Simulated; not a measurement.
Single-point calculation of Si (part 2 of 2)

The same run, continued: Si (54 atoms in the cell); DFT PBE, scalar-relativistic, plane waves, PAW, no spin polarisation; cutoff 420 eV, 2×2×2 k-mesh, Gaussian smearing of 0.01 eV. The structure derives from an entry of the Crystallography Open Database.

### Output, continued
```
  k-point 0: bands = ["-5.8026", "-4.4529", "-4.4529", "-4.4529", "-4.4529", "-4.4529", "-4.4529", "-4.4529", "-4.4529", "-3.9332", "-3.9332", "-3.9332", "-3.9332", "-3.9332", "-3.9332", "-2.6070", "-2.6070", "-2.6070", "-2.6070", "-2.6070", "-2.6070", "-2.6070", "-2.6070", "-2.6070", "-2.6070", "-2.6070", "-2.6070", "-0.7024", "-0.7024", "-0.7024", "-0.7024", "-0.7024", "-0.7024", "-0.7024", "-0.7024", "-0.7024", "-0.7024", "-0.7024", "-0.7024", "0.7420", "0.7420", "0.7420", "0.7420", "0.7420", "0.7420", "0.7420", "0.7420", "1.0205", "1.0205", "1.0205", "1.0205", "1.0205", "1.0205", "1.7016", "1.7016", "1.7016", "1.7016", "1.7016", "1.7016", "1.7016", "1.7016", "1.7016", "1.7016", "1.7016", "1.7016", "3.6447", "3.6447", "3.6447", "3.6447", "3.6447", "3.6447", "3.6447", "3.6447", "3.6447", "3.6447", "3.6447", "3.6447", "3.9428", "3.9428", "3.9428", "3.9428", "3.9428", "3.9428", "3.9428", "3.9428", "3.9428", "3.9428", "3.9428", "3.9428", "5.0298", "5.0298", "5.0298", "5.0298", "5.0298", "5.0298", "5.0298", "5.0298", "5.0298", "5.0298", "5.0298", "5.0298", "5.0298", "5.0298", "5.0298", "5.0298", "6.0140", "6.0140", "6.0140", "6.7674", "6.7674", "6.7674", "6.7674", "6.7674", "6.7674", "7.5967", "7.5967", "7.5967", "7.5967", "7.5967", "7.5967", "7.5967", "7.5967", "7.5967", "7.5967", "7.5967", "7.5967", "7.6985", "7.6985", "7.6985", "7.6985", "7.6985", "7.6985", "7.6985", "7.6985", "8.0310", "8.0310", "8.0310", "8.0310", "8.0310", "8.0310", "8.5627", "8.5627", "8.5627", "9.1335", "9.5107", "9.5107", "9.5107", "9.5107", "9.5107", "9.5107", "9.5107", "9.5107", "9.5107", "9.5107", "9.5107", "9.5107", "9.5107", "9.5107", "9.5107", "9.5107", "11.7880", "11.7880"]
  k-point 1: bands = ["-5.4480", "-5.4480", "-4.5275", "-4.5275", "-4.5275", "-4.5275", "-4.5275", "-4.5275", "-3.7396", "-3.7396", "-3.7396", "-3.7396", "-3.7396", "-3.7396", "-3.5248", "-2.7935", "-2.7935", "-2.7935", "-2.7935", "-2.7935", "-2.7935", "-2.5978", "-2.5978", "-2.5978", "-2.5978", "-2.5978", "-2.5978", "-0.8566", "-0.7685", "-0.7685", "-0.7685", "-0.7685", "-0.7685", "-0.7685", "-0.5065", "-0.5065", "-0.5065", "-0.5065", "-0.5065", "-0.5065", "0.0722", "0.0722", "0.0722", "0.0722", "0.0722", "0.0722", "1.6082", "1.6082", "1.6082", "1.6082", "1.6082", "1.6082", "2.0873", "2.0873", "2.0873", "2.0873", "2.0873", "2.0873", "2.4625", "2.4625", "2.4625", "2.4625", "2.4625", "2.4625", "3.0199", "3.0199", "3.0199", "3.0199", "3.0199", "3.0199", "3.3148", "3.3148", "3.3148", "3.3148", "3.3148", "3.3148", "3.5098", "3.5098", "3.5098", "3.5098", "3.5098", "3.5098", "3.6482", "3.6482", "4.0512", "4.0512", "4.0512", "4.0512", "4.0512", "4.0512", "4.3032", "4.3032", "4.3032", "4.3032", "4.3032", "4.3032", "4.7391", "4.7391", "4.7391", "4.7391", "4.7391", "4.7391", "4.8336", "4.8336", "5.5722", "5.5722", "5.5722", "5.5722", "7.1056", "7.1056", "7.1056", "7.1056", "7.1056", "7.1056", "7.4729", "7.9771", "7.9771", "7.9771", "7.9771", "7.9771", "7.9771", "8.2910", "8.2910", "8.4330", "8.4330", "8.4330", "8.4330", "8.4330", "8.4330", "8.7317", "8.7317", "8.7317", "8.7317", "8.7317", "8.7317", "9.1986", "9.1986", "9.1986", "9.1986", "9.3574", "9.3574", "9.3752", "9.3752", "9.3752", "9.3752", "9.3752", "9.3752", "9.5252", "9.5252", "9.5252", "9.5252", "9.5252", "9.5252", "10.0121", "10.0121", "10.0121", "10.0121", "10.0121", "10.0121", "10.0913", "10.0913", "10.0913"]
  k-point 2: bands = ["-5.3272", "-5.3272", "-4.8709", "-4.8709", "-4.8709", "-4.8709", "-3.5575", "-3.5575", "-3.5575", "-3.5575", "-3.5575", "-3.5575", "-3.5575", "-3.5575", "-3.3651", "-3.3651", "-3.3651", "-3.3651", "-3.3651", "-3.3651", "-3.3651", "-3.3651", "-1.7352", "-1.7352", "-1.6221", "-1.6221", "-1.6221", "-1.6221", "-1.6221", "-1.6221", "-1.6221", "-1.6221", "-0.5122", "-0.5122", "-0.5122", "-0.5122", "-0.5122", "-0.5122", "-0.5122", "-0.5122", "0.4031", "0.4031", "0.4031", "0.4031", "0.4031", "0.4031", "0.4031", "0.4031", "2.3141", "2.3141", "2.3141", "2.3141", "2.4519", "2.4519", "2.4519", "2.4519", "2.4519", "2.4519", "2.4519", "2.4519", "2.5216", "2.5216", "2.5216", "2.5216", "2.5216", "2.5216", "2.5216", "2.5216", "3.2173", "3.2173", "3.2800", "3.2800", "3.2800", "3.2800", "3.2800", "3.2800", "3.2800", "3.2800", "3.6545", "3.6545", "3.6545", "3.6545", "3.7685", "3.7685", "3.7685", "3.7685", "3.7685", "3.7685", "3.7685", "3.7685", "3.9570", "3.9570", "4.2712", "4.2712", "4.2712", "4.2712", "4.2712", "4.2712", "4.2712", "4.2712", "4.8474", "4.8474", "4.8474", "4.8474", "5.4561", "5.4561", "5.4561", "5.4561", "6.7615", "6.7615", "7.7218", "7.7218", "8.0479", "8.0479", "8.0479", "8.0479", "8.0479", "8.0479", "8.0479", "8.0479", "8.7609", "8.7609", "8.7609", "8.7609", "8.7609", "8.7609", "8.7609", "8.7609", "8.8537", "8.8537", "8.8537", "8.8537", "8.8537", "8.8537", "8.8537", "8.8537", "8.9835", "8.9835", "8.9835", "8.9835", "9.5425", "9.5425", "9.5425", "9.5425", "9.7291", "9.7291", "9.7291", "9.7291", "9.7291", "9.7291", "9.7291", "9.7291", "9.8213", "9.8213", "9.8213", "9.8213", "10.0692", "10.0692", "10.0692", "10.0692", "10.0692", "10.0692"]
```

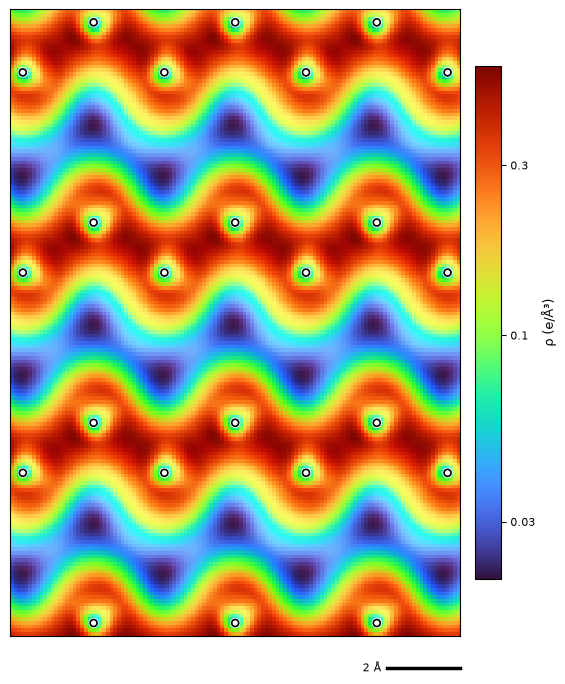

Fig. 1: Valence electron density on the (101̄) plane of the calculation cell. Circles mark the nuclei in the plane (Si). Atoms in the plane: Si. Si–Si (2.37 Å): ρ is about 0.56 e/Å³ halfway, a local maximum along the line. Away from the nuclei the density in this plane falls to 0.02 e/Å³ at its lowest. The plotted fields are those of the smooth pseudo-waves, so they aren't physical inside the PAW spheres.

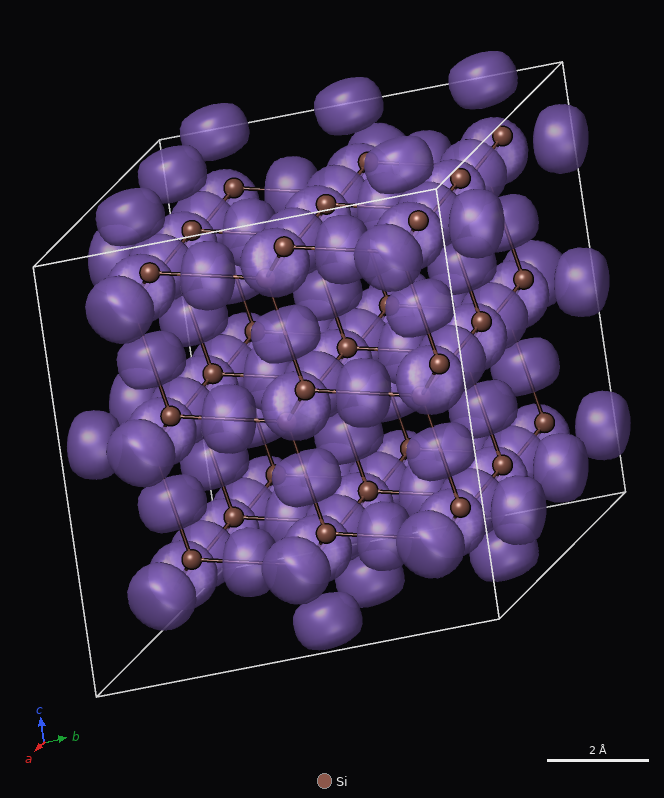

Fig. 2: Isosurface of the ELF at 0.8 (purple), seen slightly off an axis. Core shells and regions of very low density are left out. Sticks mark near contacts. The outline is the calculation cell. Values along some short contacts: Si–Si (2.37 Å): the ELF peaks at about 0.95 between the atoms, which marks a covalent bond.

Time and hardware: a run of the PBE single point behind this (54 atoms in its input) took 21 s of wall time on 8 threads of Intel Xeon at 2.5 GHz (Skylake/Cascade Lake), with a peak memory of 3.2 GiB. The command was `dft run input.yaml --threads 8 --pin off --max-ram 22528MiB --backend cpu --events-out ev --progress --plain --runs-dir out`. The host was shared with other jobs. The program was a development build.
